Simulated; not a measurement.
A periodic structure is given below.

```
Cd Te
1.0
     0.00000    8.09330    7.66661
     0.00000   -8.09330    7.66661
     9.35302    0.00000   -7.66661
Cd Te
16 16
Direct
  0.00000 0.00000 0.00000
  0.50000 0.50000 0.00000
  0.87500 0.37500 0.25000
  0.37500 0.87500 0.25000
  0.25000 0.25000 0.50000
  0.75000 0.75000 0.50000
  0.62500 0.12500 0.75000
  0.12500 0.62500 0.75000
  0.58371 0.91629 0.00000
  0.08371 0.41629 0.00000
  0.45871 0.29129 0.25000
  0.95871 0.79129 0.25000
  0.83371 0.16629 0.50000
  0.33371 0.66629 0.50000
  0.20871 0.04129 0.75000
  0.70871 0.54129 0.75000
  0.77057 0.10396 0.00000
  0.27057 0.60396 0.00000
  0.64557 0.47896 0.25000
  0.14557 0.97896 0.25000
  0.02057 0.35396 0.50000
  0.52057 0.85396 0.50000
  0.39557 0.22896 0.75000
  0.89557 0.72896 0.75000
  0.18767 0.18686 0.00000
  0.68767 0.68686 0.00000
  0.06267 0.56186 0.25000
  0.56267 0.06186 0.25000
  0.43767 0.43686 0.50000
  0.93767 0.93686 0.50000
  0.81267 0.31186 0.75000
  0.31267 0.81186 0.75000
```

Say what kind of structure these coordinates give.

Answer. Formula: CdTe. Strictly the space group is Cmc2_1 (No. 36, within 0.01 Å). It is a distorted form of a primitive hexagonal structure, space group P6_3mc (No. 186) within 0.25 Å: wurtzite. Counting shared atoms by their share gives 16 Cd, 16 Te, or 32 atoms. The polyhedra are CdTe4 tetrahedra; they share corners. Cd is coordinated by four Te in a tetrahedral arrangement at 2.86 to 2.87 Å. The neighbours of Te are four Cd in a tetrahedral arrangement at 2.86 to 2.87 Å. The bonds build a three-dimensional framework.

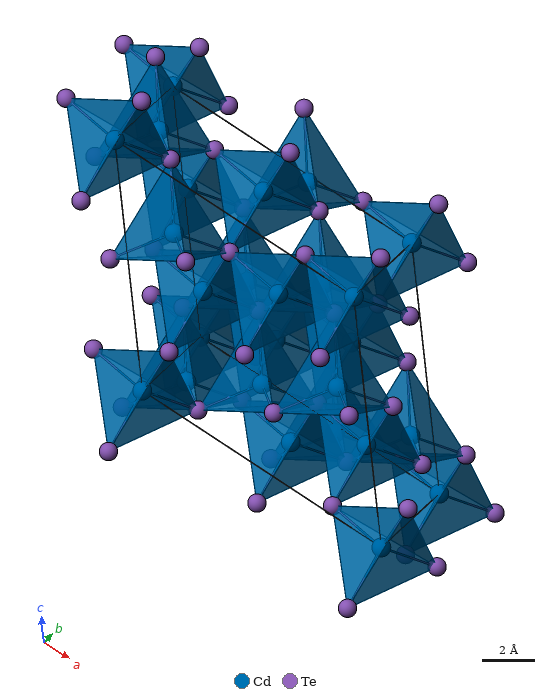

An orthographic polyhedral view of the structure, slightly off an axis. The wireframe shows the unit cell. Some atoms of the next cells are drawn as well.

The structure was taken from a structure listed in the Materials Project. Earlier steps of the study, as a rule a relaxation of our own, may have changed the cell and positions, so they can lie some per cent off the listed ones. The program was used for an electronic-structure calculation on it.

Cost: a run of the PBE single point behind this (32 atoms in its input) needed 18 s on 4 threads of Intel Xeon 6975P-C (Granite Rapids), with a peak memory of 5.1 GiB. The command was `dft run input.yaml --threads 4 --pin off --max-ram 10240MiB --backend cpu --events-out ev --progress --plain --runs-dir out`. The host was shared, so the time is rough. The program was a development build.
